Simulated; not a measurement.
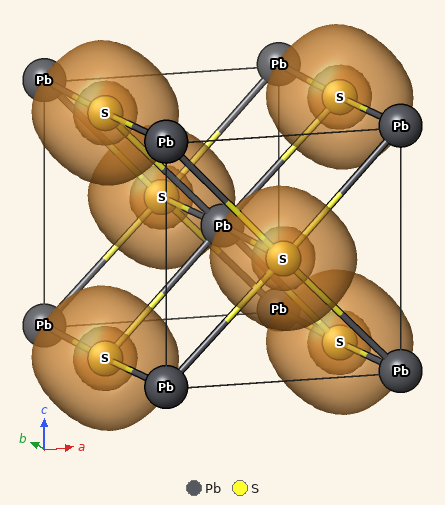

The picture shows: PbS. Isosurface of the electron localisation function at 0.7 (orange), seen slightly off an axis. Only the valence region is drawn (cores and ρ < 0.01 e/Å³ removed). Sticks mark near contacts.

Space group Imm2; changed on purpose from its base cell (all Pb atoms moved +0.037 Å, as atom 1 along Cartesian [1 1 0]); computed pressure about 2 GPa in this cell.

Level of theory: DFT PBE, scalar-relativistic, plane waves, PAW.

**Where are the electrons localised?**

At this value the surface marks out two regions wrapped around S (the valence shell of each), counted in one cell of 4 atoms. Regions shared between cells count once. Along the contacts the grid gives the following. Pb–S (2.94 Å): the ELF peaks at about 0.85 in the valence shell of S, 0.8 Å from its nucleus, and drops to about 0.25 between the two atoms. Pb–S (2.99 Å): the ELF peaks at about 0.85 in the valence shell of S, 0.8 Å from its nucleus, and drops to about 0.20 between the two atoms.

Run time: the PBE single point behind this (2 atoms in its input) needed 26 s of wall time on one thread of Arm Neoverse N1, with a peak memory of 0.42 GiB. The host was shared with other jobs. The program was a development build.
